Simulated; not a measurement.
**Run report: Cu, phonon calculation**

System: Cu (P6₃/mmc, 2 atoms in the cell).
Method: DFT LDA, scalar-relativistic, plane waves, PAW, no spin polarisation.

The structure derives from a Materials Project entry. It belongs to a series of runs on one base structure; here: phonons at volume × 0.98. Figures and captions count atoms from 1; the log counts them from 0 in places.

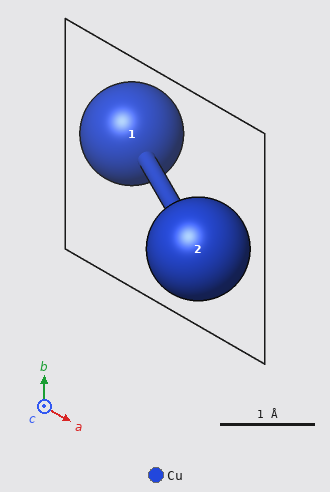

The structure (ball-and-stick view of the cell of the calculation, along the c axis; atoms are numbered from 1 in the order of the input).

### Key numbers

| quantity | value |
| --- | --- |
| outcome | converged |
| space group (tolerance 0.01 Å) | P6₃/mmc (194) |
| electrons treated | 38 |
| free energy | −13111.4408 eV |
| Fermi energy | 18.583 eV |
| gap on the k-point mesh | none (metallic) |
| hardware | 1 thread of AMD EPYC (Zen 5), 64 GiB of memory available, shared host |
| wall time | 29 s |
| peak memory | 1.2 GiB |

Results for this metal are sensitive to the k-point mesh.

### Input file
```yaml
crystal:
  lattice:
    - [2.4684912632, 0.0, 0.0]
    - [-1.2342456316, 2.1377761429, 0.0]
    - [0.0, 0.0, 4.049128452]
  atoms:
    - { symbol: Cu, position: [0.3333333333, 0.6666666667, 0.25] }
    - { symbol: Cu, position: [0.6666666667, 0.3333333333, 0.75] }
basis:
  ecutwfc: 420
kpoints:
  mp_grid: { grid: [18, 18, 10] }
hamiltonian:
  xc: lda
scf:
  occupations: { method: fermi_dirac, width: 0.15 }
output:
  eigenvalues: true
phonons:
  method: dfpt
  eigenvectors: true
```

Launched with:
```bash
dft run input.yaml --threads 1 --pin off --max-ram 3072MiB --backend cpu --events-out ev --progress --plain --runs-dir out
```

### Output
```
zone centre: on kpoints.mp_grid the ground state, and the responses unless they are solved on pairs of k-points, stand on 546 of the mesh's 3240 k-points, reduced under 4 symmetry operations, with k and −k counted as one. Each operation leaves every solved displacement unchanged or reverses it
Engine: dft, x86_64-unknown-linux-gnu
Pseudopotentials: kind: paw
Pseudopotential: Cu, paw, valence charge 19, recommended cutoff 420 eV (normal), Cu.paw
Functional definition: SPW92
  exchange = slater_x
  correlation = pw_c
Crystal: 2 atoms, lattice volume = 21.368 Å³
Basis set: ecut = 420 eV, 391 PW (Γ), exchange–correlation on 36×36×60 points (8 copies of the dense FFT grid, shifted against one another)
Bands: 23, of which v1, the nominal top of the filled ones, is band 19 counted from 1 (18 counted from 0)
Symmetry: 24 space group operations
k-points: 546 of 3240 (irreducible under 4 space group operations, time reversal used)
Non-local potential: Cu, projectors of the file, l = 0: 3, l = 1: 2, l = 2: 3, l = 3: 1
PAW form: soft (Blöchl's): semilocal exchange-correlation on the pseudo side does not see the compensation charge
PAW frozen core: Cu, regenerated for the run's functional, and the local potential with it (the file was generated under x = pbe(κ = 0.804, μ = 0.2195149727645171), c = pbe(β = 0.06672455060314922))
PAW one-centre angular grid: Cu, 590 points (default); XC on 64 Gauss nodes
Initial density: superposition of atomic densities (neutral atoms: chi_scale 0, normalization atom), corrected by the library's trained network
Initial wavefunctions: pseudopotential atomic-orbital guess
Functional: x = slater, c = lda
SCF iter   1: F=—  HF=-13111.456445 eV  |F-HF|=—  |Δ(HF+E_count)|=         —  Δρ=2.52e-2  dr2=6.05e-2  ethr=1.77e-3  ⟨swp⟩=5.0  Hψ=46328  notcnv=0
preconditioner: auto → none  [metal: Δε(μ)=0.031 eV  Ē_g=11.703 eV  σ=0.150 eV  W_gap=0.05  n_scr=8 (ndim 8)  ℏωp=37.7 eV  f_vac=0.000  D(μ)=0.68/eV (n_scr^D=2)  sad-step TF]
SCF iter   2: F=—  HF=-13111.441317 eV  |F-HF|=—  |Δ(HF+E_count)|=   1.51e-2  Δρ=5.15e-3  dr2=2.14e-3  ethr=1.59e-4  ⟨swp⟩=2.1  Hψ=23130  notcnv=0  defer=1
SCF iter   3: F=—  HF=-13111.440889 eV  |F-HF|=—  |Δ(HF+E_count)|=   4.28e-4  Δρ=1.77e-3  dr2=2.21e-4  ethr=5.64e-6  ⟨swp⟩=1.0  Hψ=12563  notcnv=0  defer=1
SCF iter   4: F=—  HF=-13111.440807 eV  |F-HF|=—  |Δ(HF+E_count)|=   8.26e-5  Δρ=1.05e-4  dr2=1.07e-6  ethr=5.83e-7  ⟨swp⟩=2.0  Hψ=18578  notcnv=0  defer=1
SCF iter   5: F=—  HF=-13111.440807 eV  |F-HF|=—  |Δ(HF+E_count)|=   5.03e-7  Δρ=3.09e-6  dr2=6.66e-10  ethr=2.83e-9  ⟨swp⟩=2.1  Hψ=19951  notcnv=0  defer=1
SCF iter   6: F=—  HF=-13111.440807 eV  |F-HF|=—  |Δ(HF+E_count)|=   1.70e-9  Δρ=4.42e-7  dr2=9.29e-12  ethr=1.00e-12  ⟨swp⟩=6.2  Hψ=67504  notcnv=0
SCF iter   7: F=-13111.440807 eV  HF=-13111.440807 eV  |F-HF|=3.64e-12  |Δ(HF+E_count)|=  7.28e-12  Δρ=2.10e-8  dr2=5.37e-14  ethr=1.00e-12  ⟨swp⟩=4.4  Hψ=46872  notcnv=0
SCF 1 converged in 7 iterations: F = -13111.440807 eV  dr2 = 5.37e-14
  greatest PAW one-centre occupation: 1.000 electrons in one spin orbital (limit 2), on the Cu atom at site 1 (counted from 0), in its partial waves of l = 0
DFPT response loops at Γ: preconditioner auto → Kerker (q_TF=auto, 3.003 Å⁻¹) (partly filled bands, converged f_vac=0.000); β = 1.00, the filter's whole step (`scf.mixing.beta` (0.50) is not read by the response loops under this deck's `scf.mixing.preconditioner`; to damp them name `kerker` or `kerker_dos`, under which they read `scf.mixing.beta`, and type it under 1.00, their step now; both keys bind the ground state too); Broyden in place of MSR1
SCF converged after 7 iterations
Free energy (F): -13111.440807 eV
Harris-Foulkes:  -13111.440807 eV  (|F-HF|=3.64e-12)
Internal energy: -13111.392882 eV  (E = F + TS)
E sigma→0 (E₀):  -13111.416844 eV
Entropy (-TS):   -0.047925 eV (-23.963 meV/atom)
Fermi energy:    18.582558 eV
--- Per-component energies (eV) ---
  E_band       = -652.904777
  E_kinetic    = 603.752779
  E_local      = -7733.115181  (includes V_loc(G=0)·N_el)
  E_nonlocal   = 786.386171
  E_hartree    = 3411.740958
  E_xc         = -180.236247
  E_vxc        = -233.787353  (∫ρ·V_xc dr)
  E_paw        = -3184.145909  (= ΣΔE_a)
  E_vpaw       = -899.623547  (= ΣTr[D̂ρ^β])
  E_aug_tail   = 0.000463  (compensation charges beyond the density's cutoff)
  E_ewald      = -6816.675236
  E_core_change = 0.899320  (= ΣΔE_core)
  E_smearing   = -0.047925  (= −TS)
  E_closure    = -0.000000  (closes the sum)
  Σ components = -13111.440807   (vs F -13111.440807, Δ=0.00e0)
--- Band table (eV; the first three rows and the last of 546) ---
  k-point 0: bands = ["-93.4102", "-93.3877", "-51.2929", "-51.1595", "-51.1595", "-51.1360", "-51.1360", "-51.1321", "8.3818", "12.8465", "15.1945", "15.2855", "15.2855", "15.5296", "15.5296", "15.8899", "15.8899", "16.7637", "16.7637", "17.2246", "22.7707", "40.9419", "41.7129"]
  k-point 1: bands = ["-93.4097", "-93.3883", "-51.2890", "-51.1590", "-51.1590", "-51.1366", "-51.1366", "-51.1361", "8.4794", "12.7922", "15.1737", "15.2662", "15.2662", "15.5090", "15.5090", "15.9373", "15.9373", "16.7578", "16.7578", "16.8062", "23.4273", "40.9424", "41.8085"]
  k-point 2: bands = ["-93.4081", "-93.3899", "-51.2777", "-51.1573", "-51.1573", "-51.1476", "-51.1383", "-51.1383", "8.7696", "12.5876", "15.1155", "15.2290", "15.2290", "15.4537", "15.4537", "15.9914", "16.0556", "16.0556", "16.7360", "16.7360", "24.9956", "39.6554", "41.0238"]
  k-point 545: bands = ["-93.3834", "-93.3834", "-51.2715", "-51.2715", "-51.2105", "-51.2105", "-51.1678", "-51.1678", "13.6048", "13.6048", "14.5619", "14.5619", "15.0143", "15.0143", "15.8416", "15.8416", "16.9000", "16.9000", "19.5810", "19.5810", "27.1139", "27.1139", "28.8794"]
--- Phonons (Γ-DFPT): 2 representative perturbations + reference, on 546 of 3240 k-points (Σ response iterations 7) ---
  k mesh reduced under 4 symmetry operations, with k and −k counted as one. Each operation leaves every solved displacement unchanged or reverses it
  ASR residual: 2.578e-4 → 0.000e0 eV/Å²; symmetrization residual: 5.189e-13 eV/Å²
  ASR residual per site (eV/Å²): 2.58e-4 2.58e-4
  Γ frequencies (cm⁻¹): 0.00 0.00 0.00 118.53 118.53 284.14
  non-analytic LO–TO correction: not included (Born effective charges unavailable; polar crystals: no LO–TO splitting at Γ)
```

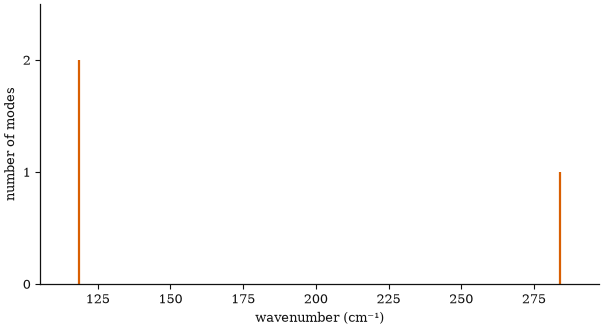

Optical phonons at the zone centre (no LO–TO term); neighbouring modes closer than 3 cm⁻¹ are counted in one stick. 3 modes from 119 to 284 cm⁻¹, none imaginary.

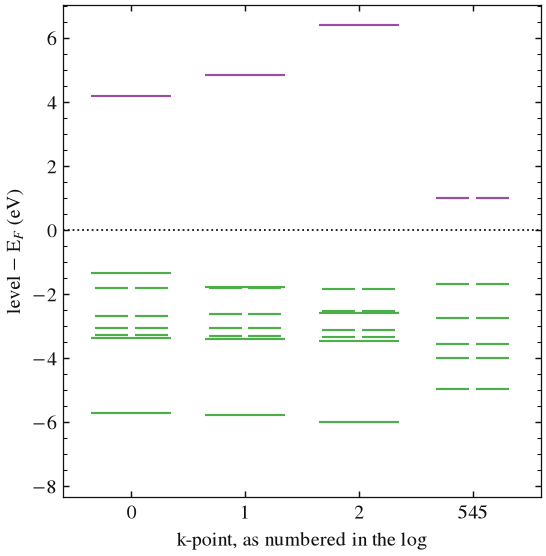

Kohn–Sham levels near the Fermi level (dotted) at the few k-points that the log prints; levels within 0.02 eV of each other stand side by side. The system is metallic on the full mesh.
